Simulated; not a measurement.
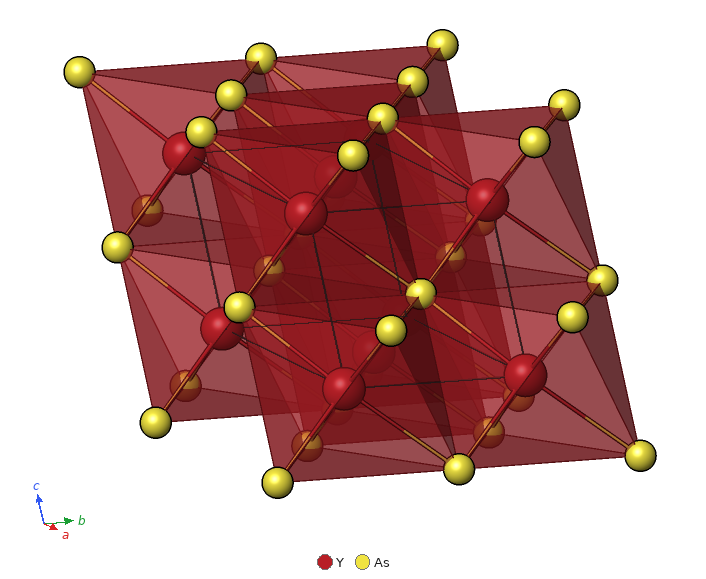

The crystal in a polyhedral representation, seen slightly off an axis. The conventional unit cell is outlined; an atom on or near a face, edge or corner is repeated at each equivalent position. A few atoms beyond the faces are included.

The box has a = 7.088 Å, b = 4.100 Å, c = 4.023 Å, α = 90.00°, β = 123.42°, γ = 90.00°.

Connected in the drawing: As–Y up to 3.51 Å (cut-off distances).

The composition is YAs.

Give the crystal system and centring.

Base-centred monoclinic.

What is the Hermann-Mauguin symbol of the space group?

C2 (No. 5), with Y on 2a and As on 2b.

Which atoms are bonded to Y?

Each Y has six As in a distorted octahedral arrangement at about 2.8 to 3.0 Å.

What extended units do the bonds make?

The bonds build a three-dimensional framework.

Describe the polyhedral units and how they are joined.

The polyhedra are YAs6 octahedra; they share corners and edges.

The cell started as a structure as deposited in the Crystallography Open Database. The cell was then strained or its atoms displaced on purpose. The program was used for an electronic-structure calculation on it.

The PBE single point behind this (2 atoms in its input) took 30 s (wall time) on one thread (processor not recorded). Command: `dft run input.yaml --threads 1 --pin off --max-ram 1331MiB --backend cpu --events-out ev --progress --plain --runs-dir out`. The program was a development build.
